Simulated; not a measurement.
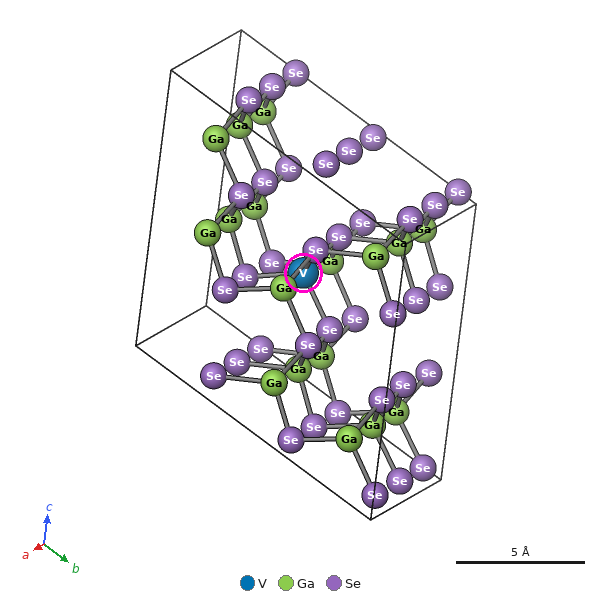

A ball-and-stick rendering, viewed slightly off an axis. The lines enclose the supercell; boundary atoms appear with their images. The host is Ga2Se3, in a cell of 45 sites, and the cell carries a charge of -1. A ring marks the defect's site.

**Identify the point defect.**

Vanadium on a gallium site (a substitutional impurity). It is bonded to four Se in a distorted tetrahedral arrangement at about 2.3 to 2.5 Å.

The structure was taken from a structure listed in the Materials Project, repeated into a supercell with a point defect put in. Earlier steps of the study, as a rule a relaxation of our own, may have changed the cell and positions, so they can lie some per cent off the listed ones. It was set up as input for a calculation with the program.

Run time: the PBEsol relaxation behind this (45 atoms in its input) was stopped at its time limit after 2.8 min of wall time on 4 threads of Intel Xeon 6975P-C (Granite Rapids), with a peak memory of 7.3 GiB. The machine was shared, and the program was a development build.
